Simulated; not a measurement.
**Single-point calculation, with input and output: LaMnO₃**

- system: LaMnO₃ (R-3c, 10 atoms in the cell)
- method: DFT PBE+U, scalar-relativistic, plane waves, PAW, Ueff = 3.9 eV on Mn d, spin-polarised

The structure derives from an entry of the Crystallography Open Database. Figures and captions count atoms from 1; the log counts them from 0 in places.

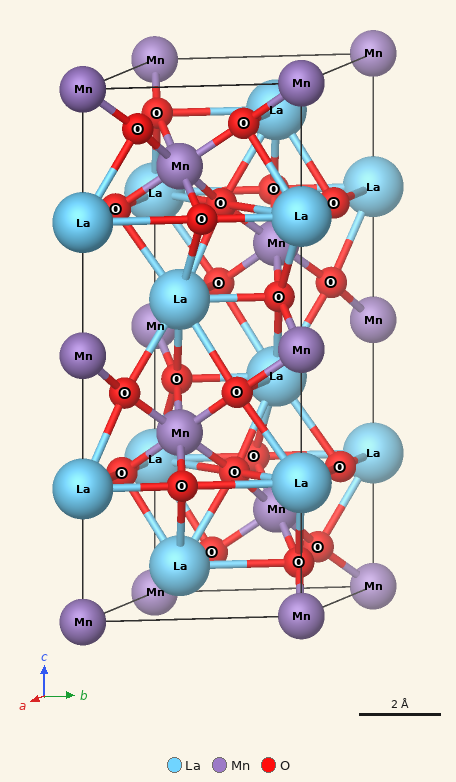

*The structure (ball-and-stick view of the cell 3 times as large as that of the calculation, set on its symmetry axes, seen slightly off an axis). An atom can appear more than once, as a periodic image.*

Summary

| quantity | value |
| --- | --- |
| outcome | converged |
| space group (tolerance 0.01 Å) | R-3c (167) |
| electrons treated | 88 |
| free energy | −23709.8741 eV |
| Fermi energy | 13.986 eV |
| gap on the k-point mesh | none (metallic) |
| net moment of the cell | 8.00 μB |
| integrated absolute moment | 8.65 μB |
| pressure | 5.84 GPa |
| largest force (length of the vector) | 0.380 eV/Å |
| hardware | 8 threads of Arm Neoverse V2, 24 GiB of memory available, shared host |
| wall time | 6.4 s (CPU time 44 s) |
| peak memory | 1.1 GiB |

Remarks

The electronic state found may not be the lowest one. The cell is under a pressure of 5.8 GPa at this level, so it is not at its equilibrium volume.

The input
```yaml
crystal:
  lattice:
    - [2.7746864, 1.60196594, 4.46912861]
    - [-2.7746864, 1.60196594, 4.46912861]
    - [0.0, -3.20393188, 4.46912861]
  atoms:
    - { symbol: La, position: [0.25, 0.25, 0.25] }
    - { symbol: La, position: [0.75, 0.75, 0.75] }
    - { symbol: Mn, position: [0.0, 0.0, 0.0], spin: 4.0 }
    - { symbol: Mn, position: [0.5, 0.5, 0.5], spin: 4.0 }
    - { symbol: O, position: [0.7052, 0.7948, 0.25] }
    - { symbol: O, position: [0.25, 0.7052, 0.7948] }
    - { symbol: O, position: [0.7948, 0.25, 0.7052] }
    - { symbol: O, position: [0.2948, 0.2052, 0.75] }
    - { symbol: O, position: [0.75, 0.2948, 0.2052] }
    - { symbol: O, position: [0.2052, 0.75, 0.2948] }
basis:
  ecutwfc: 420
kpoints:
  mp_grid: { grid: [6, 6, 6] }
hamiltonian:
  xc: pbe
  hubbard: { sites: [{ species: Mn, l: d, u_eff: 3.9 }] }
scf:
  occupations: { method: gaussian, width: 0.1 }
  lower_state_search: "off"
output:
  forces: true
  stress: true
  eigenvalues: true
  populations: true
magnetization:
  spin_polarized: true
```

Launch command:
```bash
dft run input.yaml --threads 8 --pin off --max-ram 14336MiB --backend cpu --events-out ev --progress --plain --runs-dir out
```

The program's output
```
La: projections on atomic orbitals take those of the free atom [Kr 4d10] 4f0 5s2 5p6 5d1 6s2, of charge +0.00 (hamiltonian.pseudopotentials.projection_atoms); the dataset's partial waves leave at most 1.9e-5 of an orbital's norm unspanned inside its sphere
Mn: projections on atomic orbitals take those of the free atom [Ne] 3s2 3p6 3d5 4s2, of charge +0.00 (hamiltonian.pseudopotentials.projection_atoms); the dataset's partial waves leave at most 9.0e-7 of an orbital's norm unspanned inside its sphere
O: projections on atomic orbitals take those of the free atom [He] 2s2 2p4, of charge +0.00 (hamiltonian.pseudopotentials.projection_atoms); the dataset's partial waves leave at most 1.9e-8 of an orbital's norm unspanned inside its sphere
Engine: dft, aarch64-unknown-linux-gnu
Pseudopotentials: kind: paw
Pseudopotential: La, paw, valence charge 11, recommended cutoff 420 eV (normal), La.paw
Pseudopotential: Mn, paw, valence charge 15, recommended cutoff 420 eV (normal), Mn.paw
Pseudopotential: O, paw, valence charge 6, recommended cutoff 420 eV (normal), O.paw
Functional definition: PBE
  parameter kappa = 0.804
  parameter beta = 0.06672455060314922
  exchange = pbe_x(kappa = kappa, mu = beta*pi^2/3)
  correlation = pbe_c(beta = beta)
Crystal: 10 atoms, lattice volume = 119.190 Å³
Basis set: ecut = 420 eV, 2319 PW (Γ), exchange–correlation on 80×80×80 points (8 copies of the dense FFT grid, shifted against one another)
Bands: 58, of which v1, the nominal top of the filled ones, is band 44 counted from 1 (43 counted from 0)
Symmetry: 12 space group operations
Space group: R-3c (ITA 167), of the structure as read, at distance tolerance 4.9e-5 Å
Magnetic group: BNS 167.103 (UNI 1333), of the structure as read, at distance tolerance 4.9e-5 Å
k-points: 32 of 216
Non-local potential: La, projectors of the file, l = 0: 3, l = 1: 2, l = 2: 2, l = 3: 3
Non-local potential: Mn, projectors of the file, l = 0: 3, l = 1: 2, l = 2: 3, l = 3: 1
Non-local potential: O, projectors of the file, l = 0: 2, l = 1: 2, l = 2: 1
PAW form: soft (Blöchl's): semilocal exchange-correlation on the pseudo side does not see the compensation charge
PAW one-centre angular grid: La, 590 points (default); XC on 64 Gauss nodes
PAW one-centre angular grid: Mn, 590 points (default); XC on 64 Gauss nodes
PAW one-centre angular grid: O, 110 points (default); XC on 64 Gauss nodes
Initial density: superposition of atomic densities (chi_scale 0.1, normalization cell, long waves kept (reshape's long-wave potential 0.00 eV rms))
Starting moments: Σ|m| = 8 μB on 2 of 10 sites
Initial wavefunctions: pseudopotential atomic-orbital guess
Functional: x = pbe(κ = 0.804, μ = 0.2195149727645171), c = pbe(β = 0.06672455060314922)
SCF iter   1: F=—  HF=-23710.844311 eV  |F-HF|=—  |Δ(HF+E_count)|=         —  Δρ=7.51e-2 (↑7.51e-2 ↓3.45e-2)  dr2=1.00e1  dr2_m=8.93e-1  M=8.000 μB ∫|m|=8.617 μB  β_m=0.30  ethr=3.10e-3  ⟨swp⟩=4.0  Hψ=11458  notcnv=0
preconditioner: auto → Kerker (q_TF=auto, 2.594 Å⁻¹)  [metal: Δε(μ)=0.025 eV  Ē_g=10.305 eV  σ=0.100 eV  W_gap=0.14  n_scr=26 (ndim 8)  ℏωp=28.0 eV  f_vac=0.000  D(μ)=1.48/eV (n_scr^D=8)]
spin=Collinear: Kerker preconditioning applied to the charge; magnetization (m = ρ↑ − ρ↓) channel mixes plain (no charge-response kernel on spin).
SCF iter   2: F=—  HF=-23709.426193 eV  |F-HF|=—  |Δ(HF+E_count)|=    1.42e0  Δρ=3.09e-2 (↑3.09e-2 ↓1.65e-2)  dr2=1.04e0  dr2_m=3.67e-1  M=8.000 μB ∫|m|=8.647 μB  β_m=0.30  ethr=3.10e-3  ⟨swp⟩=3.2  Hψ=7873  notcnv=0  defer=339
Mixer restart at iter 2: flushing history
spin-set hold released at iteration 2 (the charge has settled, or the pull on large starting moments outlasts its swing): the magnetisation degrees of freedom join the quasi-Newton model from the next iteration; the mixer history was flushed
SCF iter   3: F=—  HF=-23709.567997 eV  |F-HF|=—  |Δ(HF+E_count)|=   1.42e-1  Δρ=1.87e-2 (↑1.87e-2 ↓1.39e-2)  dr2=4.63e-1  dr2_m=1.59e-1  M=8.000 μB ∫|m|=8.641 μB  β_m=0.60  ethr=1.18e-3  ⟨swp⟩=2.6  Hψ=4848  notcnv=0  defer=338
SCF iter   4: F=—  HF=-23709.854903 eV  |F-HF|=—  |Δ(HF+E_count)|=   2.87e-1  Δρ=6.61e-3 (↑6.61e-3 ↓4.97e-3)  dr2=9.69e-2  dr2_m=6.86e-3  M=8.000 μB ∫|m|=8.644 μB  β_m=0.59  ethr=5.26e-4  ⟨swp⟩=3.0  Hψ=6371  notcnv=0  defer=336
SCF iter   5: F=—  HF=-23709.868589 eV  |F-HF|=—  |Δ(HF+E_count)|=   1.37e-2  Δρ=2.49e-3 (↑2.49e-3 ↓1.59e-3)  dr2=1.49e-2  dr2_m=9.22e-4  M=8.000 μB ∫|m|=8.629 μB  β_m=0.80  ethr=1.10e-4  ⟨swp⟩=2.3  Hψ=6585  notcnv=0  defer=357
SCF iter   6: F=—  HF=-23709.873554 eV  |F-HF|=—  |Δ(HF+E_count)|=   4.97e-3  Δρ=4.30e-4 (↑4.01e-4 ↓4.30e-4)  dr2=6.03e-4  dr2_m=3.61e-6  M=8.000 μB ∫|m|=8.622 μB  β_m=0.90  ethr=1.70e-5  ⟨swp⟩=2.9  Hψ=6128  notcnv=0  defer=357
SCF iter   7: F=—  HF=-23709.874141 eV  |F-HF|=—  |Δ(HF+E_count)|=   5.87e-4  Δρ=2.75e-4 (↑2.75e-4 ↓1.73e-4)  dr2=1.96e-4  dr2_m=4.03e-6  M=8.000 μB ∫|m|=8.622 μB  β_m=0.87  ethr=6.85e-7  ⟨swp⟩=2.0  Hψ=5973  notcnv=0  defer=356
SCF iter   8: F=—  HF=-23709.874133 eV  |F-HF|=—  |Δ(HF+E_count)|=   8.45e-6  Δρ=7.10e-5 (↑7.10e-5 ↓6.40e-5)  dr2=1.43e-5  dr2_m=1.29e-6  M=8.000 μB ∫|m|=8.621 μB  β_m=0.87  ethr=2.23e-7  ⟨swp⟩=2.0  Hψ=6138  notcnv=0  defer=354
SCF iter   9: F=—  HF=-23709.874140 eV  |F-HF|=—  |Δ(HF+E_count)|=   7.40e-6  Δρ=3.06e-5 (↑3.06e-5 ↓2.13e-5)  dr2=2.50e-6  dr2_m=6.71e-8  M=8.000 μB ∫|m|=8.621 μB  β_m=0.93  ethr=1.62e-8  ⟨swp⟩=2.1  Hψ=5550  notcnv=0  defer=354
SCF iter  10: F=—  HF=-23709.874141 eV  |F-HF|=—  |Δ(HF+E_count)|=   6.31e-7  Δρ=6.18e-6 (↑6.18e-6 ↓5.98e-6)  dr2=2.67e-7  dr2_m=4.09e-9  M=8.000 μB ∫|m|=8.621 μB  β_m=0.97  ethr=2.84e-9  ⟨swp⟩=2.3  Hψ=5730  notcnv=0  defer=354
SCF iter  11: F=-23709.874141 eV  HF=-23709.874141 eV  |F-HF|=5.07e-9  |Δ(HF+E_count)|=   3.38e-8  Δρ=1.70e-6 (↑1.70e-6 ↓1.00e-6)  dr2=1.03e-8  dr2_m=3.27e-10  M=8.000 μB ∫|m|=8.621 μB  ethr=1.14e-10  ⟨swp⟩=12.9  Hψ=18715  notcnv=0
SCF 1 converged in 11 iterations: F = -23709.874141 eV  dr2 = 1.03e-8
  greatest PAW one-centre occupation: 1.002 electrons in one spin orbital (limit 2), on the Mn atom at site 3 (counted from 0), in its partial waves of l = 1
```

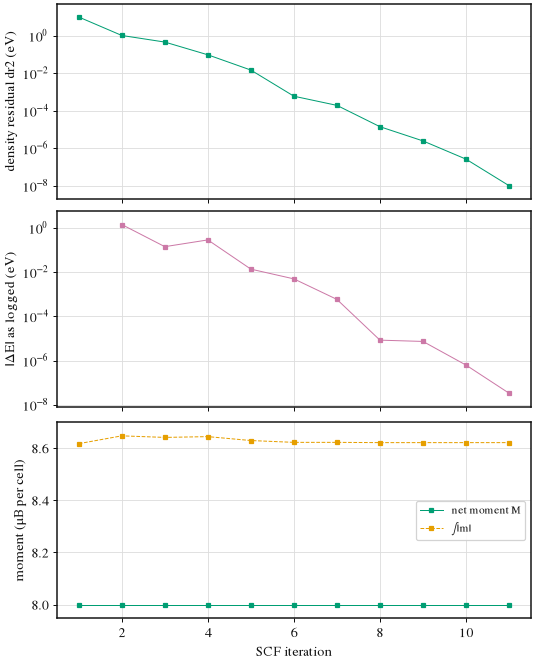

*Convergence of the self-consistent field: density residual dr2, size of the energy change and magnetic moment against the SCF iteration.*

The residual falls at every step. The net moment stays at 8.0 μB per cell.

```
SCF converged after 11 iterations
Magnetization: 8.0000 μB (48.0000 up, 40.0000 down)
Absolute magnetization: 8.6532 μB (∫|ρ↑−ρ↓|, with the PAW one-centre terms)
Spin contamination: 0.2290 ħ² per cell (⟨S²⟩ above its minimum at these occupations)
Per-site moments (μB) at R_I (Å): [(0.015170792015816555, 1.0420057306700519), (0.015170792015816573, 1.0420057306700519), (3.471946653292981, 0.8121560551635228), (3.4719466532929797, 0.812156055163523), (-0.01856466737597278, 0.8121560551635231), (-0.018564667375972798, 0.812156055163523), (-0.018564667375972812, 0.8121560551635228), (-0.018564667375972618, 0.8121560551635231), (-0.018564667375972656, 0.812156055163523), (-0.01856466737597268, 0.812156055163523)]
Free energy (F): -23709.874141 eV
Harris-Foulkes:  -23709.874141 eV  (|F-HF|=5.07e-9)
Internal energy: -23709.864472 eV  (E = F + TS)
E sigma→0 (E₀):  -23709.869306 eV
Entropy (-TS):   -0.009669 eV (-0.967 meV/atom)
Fermi energy:    13.986234 eV
--- Per-component energies (eV) ---
  E_band       = -421.124129
  E_kinetic    = 2036.083780
  E_local      = -6937.728313  (includes V_loc(G=0)·N_el)
  E_nonlocal   = 973.270912
  E_hartree    = 2806.493363
  E_xc         = -950.521813
  E_vxc        = -1153.531826  (∫ρ·V_xc dr)
  E_hubbard    = 3.380076  (on-site DFT+U / exact-exchange correction)
  E_vhub       = -13.159921  (the Hubbard potential's part of the band-sum identity)
  E_paw        = -14383.838295  (= ΣΔE_a)
  E_vpaw       = -939.052889  (= ΣTr[D̂ρ^β])
  E_aug_tail   = 0.014484  (compensation charges beyond the density's cutoff)
  E_ewald      = -7257.018666
  E_smearing   = -0.009669  (= −TS)
  E_closure    = 0.000000  (closes the sum)
  Σ components = -23709.874141   (vs F -23709.874141, Δ=0.00e0)
--- Forces (eV/Å), atoms counted from 1 ---
  atom   1  La     0.00000000     0.00000000    -0.00000000
  atom   2  La    -0.00000000    -0.00000000     0.00000000
  atom   3  Mn     0.00000000     0.00000000    -0.00000000
  atom   4  Mn    -0.00000000     0.00000000    -0.00000000
  atom   5  O     -0.37971953     0.00000000    -0.00000000
  atom   6  O      0.18985977    -0.32884676     0.00000000
  atom   7  O      0.18985977     0.32884676     0.00000000
  atom   8  O      0.37971953     0.00000000     0.00000000
  atom   9  O     -0.18985977     0.32884676    -0.00000000
  atom  10  O     -0.18985977    -0.32884676    -0.00000000
  max |Σ_I F_I| component: 5.55e-17 eV/Å
--- Stress (GPa, compression-positive) ---
        5.599780       0.000000      -0.000000
        0.000000       5.599780      -0.000000
       -0.000000      -0.000000       6.309195
  P = ⅓ Tr σ = 5.8363 GPa (58.363 kbar)
--- Band table (eV; the first three rows and the last of 64) ---
  k-point 0 ↑: bands = ["-68.2272", "-68.2271", "-36.9683", "-36.9650", "-36.9596", "-36.9596", "-36.9561", "-36.9561", "-18.7074", "-18.5433", "-5.6004", "-4.7615", "-4.7615", "-4.6833", "-4.6833", "-4.4874", "-2.7691", "-2.4715", "-2.4715", "-2.2588", "-2.1224", "-2.1224", "6.2510", "6.7650", "6.7650", "7.2516", "7.2516", "7.2921", "8.5642", "8.5642", "8.6099", "8.6670", "8.6670", "8.6734", "10.2819", "10.4612", "10.4612", "10.8397", "10.8397", "11.3299", "11.5023", "11.5023", "11.5242", "11.5242", "11.6769", "11.8076", "12.0415", "12.0415", "15.6678", "15.6678", "15.8588", "15.8588", "16.0838", "16.0838", "16.1109", "16.1885", "16.3262", "16.3777"]
  k-point 1 ↑: bands = ["-68.2272", "-68.2271", "-36.9681", "-36.9652", "-36.9594", "-36.9594", "-36.9564", "-36.9564", "-18.6951", "-18.5542", "-5.6662", "-4.9666", "-4.8180", "-4.7386", "-4.6303", "-4.5174", "-2.6631", "-2.4676", "-2.2375", "-2.1549", "-2.0711", "-1.9891", "6.4298", "6.8578", "6.8580", "7.1313", "7.2724", "7.3085", "8.1390", "8.3448", "8.3735", "8.5062", "8.5280", "8.7452", "10.2737", "10.4034", "10.5107", "10.6891", "10.7392", "11.1082", "11.3385", "11.3498", "11.3730", "11.6267", "11.6986", "11.7287", "12.3264", "12.4128", "15.5519", "15.5665", "15.8076", "15.8302", "16.0781", "16.0784", "16.1044", "16.2006", "16.2899", "16.3346"]
  k-point 2 ↑: bands = ["-68.2272", "-68.2272", "-36.9675", "-36.9658", "-36.9588", "-36.9588", "-36.9570", "-36.9570", "-18.6630", "-18.5832", "-5.7345", "-5.3562", "-4.8747", "-4.8266", "-4.6051", "-4.5718", "-2.4679", "-2.3871", "-2.0203", "-1.9948", "-1.7982", "-1.7143", "6.6587", "7.1236", "7.1242", "7.2288", "7.3508", "7.3906", "7.3935", "7.9489", "7.9612", "8.0515", "8.0746", "8.5686", "10.2059", "10.3142", "10.6443", "10.6584", "10.7593", "10.7818", "11.1019", "11.1043", "11.2241", "11.3150", "11.4896", "11.5347", "13.1418", "13.2286", "14.9130", "14.9355", "15.9650", "15.9992", "16.0621", "16.0701", "16.1192", "16.2100", "16.2424", "16.2474"]
  k-point 31 ↓: bands = ["-63.8249", "-63.8249", "-32.6634", "-32.6634", "-32.6625", "-32.6625", "-32.6625", "-32.6625", "-18.6053", "-18.6053", "-5.5075", "-5.5075", "-4.7651", "-4.7651", "-4.7651", "-4.7651", "-1.9975", "-1.9975", "-1.9975", "-1.9975", "-1.6776", "-1.6776", "7.4926", "7.4926", "8.7751", "8.7751", "8.7751", "8.7751", "9.1534", "9.1534", "9.3994", "9.3994", "9.3994", "9.3994", "10.8745", "10.8745", "10.8874", "10.8874", "10.8874", "10.8874", "15.9778", "15.9778", "15.9778", "15.9778", "16.0363", "16.0363", "16.2251", "16.2251", "16.2687", "16.2687", "16.2687", "16.2687", "16.5101", "16.5101", "16.8830", "16.8830", "16.8830", "16.8830"]
Occupation matrices written to [file]
--- Löwdin populations: 10 sites ---
  site symbol       q [e]    m [muB]
     0     La     10.0880     0.0522
     1     La     10.0880     0.0522
     2     Mn     13.5771     3.9420
     3     Mn     13.5771     3.9420
     4      O      6.7283    -0.0062
     5      O      6.7283    -0.0062
     6      O      6.7283    -0.0062
     7      O      6.7283    -0.0062
     8      O      6.7283    -0.0062
     9      O      6.7283    -0.0062
  spilling = 0.003409 (of n_electrons = 88.000000)
```

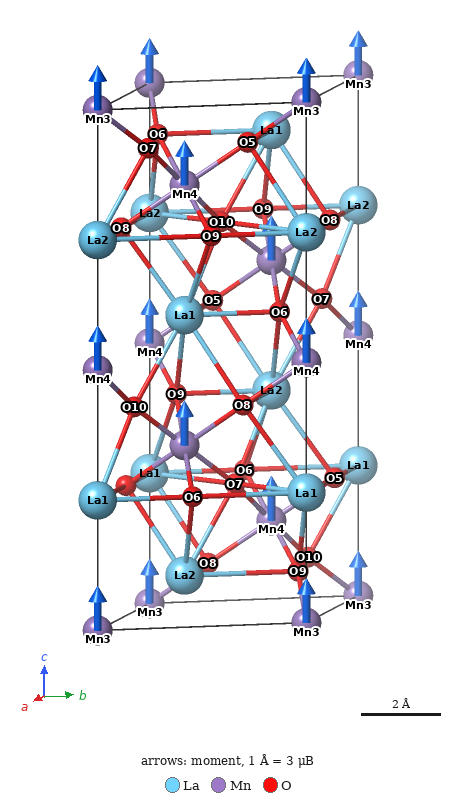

*Magnetic moments of the sites as blue arrows (ball-and-stick view of the cell 3 times as large as that of the calculation, set on its symmetry axes, seen slightly off an axis; atoms are numbered from 1 in the order of the input); small moments hardly show. The run is collinear, so the axis drawn is arbitrary.*

Site moments: Mn3, Mn4 (3.47 μB). They are counted near the atoms and needn't add up to the moment of the cell.

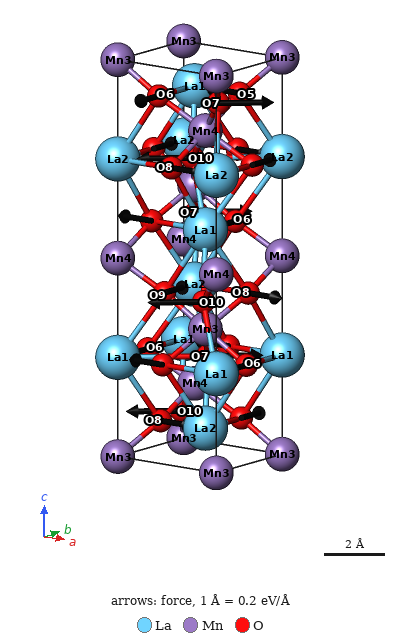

*Forces on the atoms as black arrows (ball-and-stick view of the cell 3 times as large as that of the calculation, set on its symmetry axes, seen slightly off an axis; atoms are numbered from 1 in the order of the input).*

The largest act on all 6 O atoms (0.38 eV/Å). The geometry is not a stationary point of this energy.
